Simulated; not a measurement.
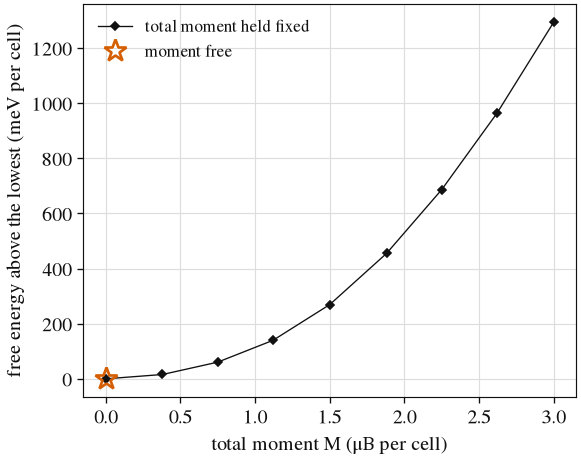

Fixed-spin-moment scan.
CoB2W2 (Immm, 5 atoms in the cell); DFT, PBE, PAW, plane waves, scalar-relativistic; cutoff 420 eV, 6×7×8 k-mesh, Gaussian smearing of 0.1 eV, collinear spins.

### What does the curve say about the magnetic state?

Among the held moments the energy is lowest at M = 0 μB. The best free run ends at M = 0.0 μB, at or below every held value. Antiparallel orders weren't tried, and these are the states found from these starts; lower ones may exist.

Run times: 11 timed runs behind this (inputs of 5 atoms) took 11 to 33 s of wall time each (median 17 s), on 2 threads (processor not recorded). The program was a development build.
